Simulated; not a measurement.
# Al2O3: what the fields show

Input file:

```
crystal:
  lattice:
    - [7.089941, 0.0, 0.0]
    - [0.0, 4.846933, 0.0]
    - [0.0, 0.0, 4.985404]
  atoms:
    - { symbol: Al, position: [0.390395, 0.252152, 0.030514] }
    - { symbol: Al, position: [0.609605, 0.252152, 0.469486] }
    - { symbol: Al, position: [0.109605, 0.247848, 0.530514] }
    - { symbol: Al, position: [0.890395, 0.247848, 0.969486] }
    - { symbol: Al, position: [0.609605, 0.747848, 0.969486] }
    - { symbol: Al, position: [0.390395, 0.747848, 0.530514] }
    - { symbol: Al, position: [0.890395, 0.752152, 0.469486] }
    - { symbol: Al, position: [0.109605, 0.752152, 0.030514] }
    - { symbol: O, position: [0.654002, 0.107021, 0.101976] }
    - { symbol: O, position: [0.345998, 0.107021, 0.398024] }
    - { symbol: O, position: [0.845998, 0.392979, 0.601976] }
    - { symbol: O, position: [0.154002, 0.392979, 0.898024] }
    - { symbol: O, position: [0.345998, 0.892979, 0.898024] }
    - { symbol: O, position: [0.654002, 0.892979, 0.601976] }
    - { symbol: O, position: [0.154002, 0.607021, 0.398024] }
    - { symbol: O, position: [0.845998, 0.607021, 0.101976] }
    - { symbol: O, position: [0.0, 0.049404, 0.25] }
    - { symbol: O, position: [0.5, 0.450596, 0.75] }
    - { symbol: O, position: [0.0, 0.950596, 0.75] }
    - { symbol: O, position: [0.5, 0.549404, 0.25] }
kpoints:
  mp_grid: { grid: [4, 5, 5] }
scf:
  occupations: { method: fermi_dirac, width: 0.01 }
hamiltonian:
  xc: r2scan
  pseudopotentials: { kind: paw }
output:
  forces: true
  stress: true
  populations: true
  efg:
    quadrupole_moments_barn: { Al: 0.1466, O: -0.02558 }
    contact_densities: true
  write_density: true
  write_potential: true
  elf: true
  volumetric_format: npy
```

Command:

```sh
dft run input.yaml --threads 4 --pin off --max-ram 8192MiB --backend cpu --events-out ev --progress --plain --runs-dir out
```

Below, planes, directions and counts refer to the conventional cell (a = 7.09 Å, b = 4.85 Å, c = 4.99 Å, α = 90.00°, β = 90.00°, γ = 90.00°).

Space group Pbcn; a cell that goes back to a database of computed crystals (as listed there, or changed since), not necessarily the ambient phase; computed pressure about −7 GPa in this cell.

Theory: DFT, r2SCAN, plane-wave PAW, default files, scalar-relativistic.

In a PAW calculation such maps are meaningful between the atoms, not at the nuclei.

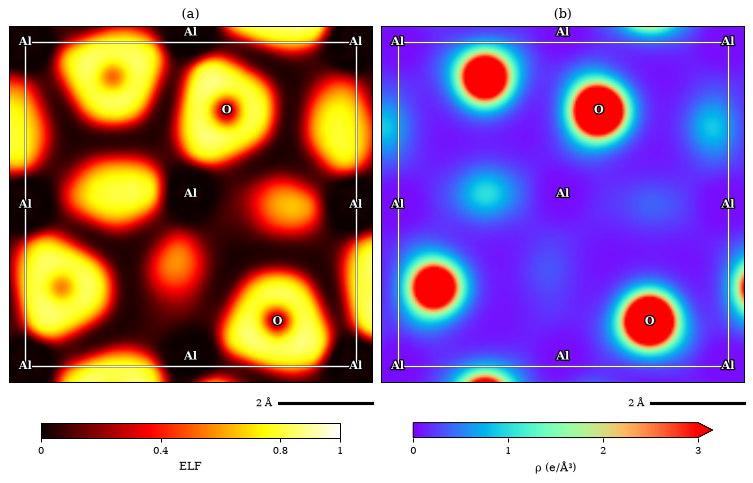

Figure 1. (a) electron localisation function; (b) valence charge density (pseudo) on the (011) plane of the conventional cell.

Q: Interpret the plot.

A:
- The plane passes through Al and O nuclei.
- Atoms just off the plane (O, 0.3 Å away) can leave unmarked features too.
- Al–O (1.87 Å): ρ is about 0.65 e/Å³ halfway; the ELF peaks at about 0.85 in the valence shell of O, 0.7 Å from its nucleus, and is about 0.80 at the midpoint.
- Al–O (1.93 Å): the density is about 0.57 e/Å³ at the midpoint; the ELF peaks at about 0.85 in the valence shell of O, 0.7 Å from its nucleus, and is about 0.80 at the midpoint.
- Al–O (1.97 Å): the density is about 0.52 e/Å³ at the midpoint; the ELF peaks at about 0.85 in the valence shell of O, 0.7 Å from its nucleus, and is about 0.80 at the midpoint.
- Al–O (2.03 Å): the density is about 0.46 e/Å³ at the midpoint; the ELF peaks at about 0.85 in the valence shell of O, 0.7 Å from its nucleus, and is about 0.75 at the midpoint.
- Between the atoms the lowest density in this plane is 0.07 e/Å³.

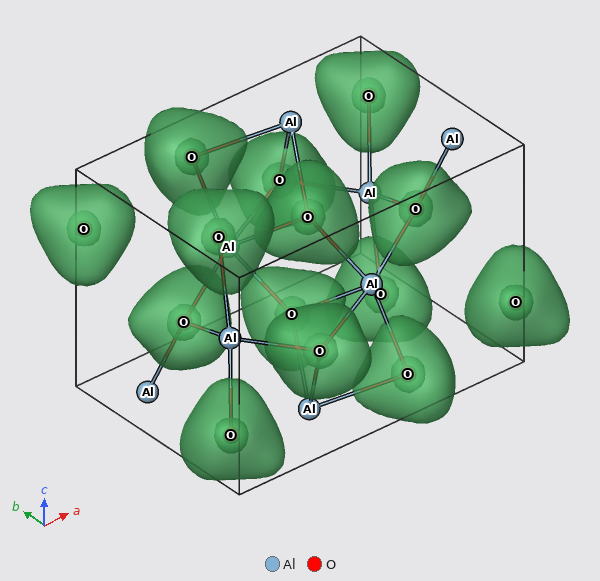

Figure 2. Isosurface of the electron localisation function at 0.65 (green), seen at an oblique angle. Only the valence region is drawn (cores and ρ < 0.01 e/Å³ removed). Sticks mark near contacts.

Q: Where are the electrons localised?

A: The surface consists of twelve regions on O in which the atom's valence shell and bonds are merged, counted in one cell of 20 atoms. Regions shared between cells count once.

Q: Metal or insulator at this level of theory?

A: It is gapped, with a Kohn–Sham gap of 6.2 eV on the k-point mesh (the band edges may lie off the mesh, which would make the gap smaller).

The run behind this (20 atoms in its input) took 15 s (wall time) on 4 threads of Arm Neoverse V2, with a peak memory of 1.1 GiB. The host was shared, and the program was a development build.
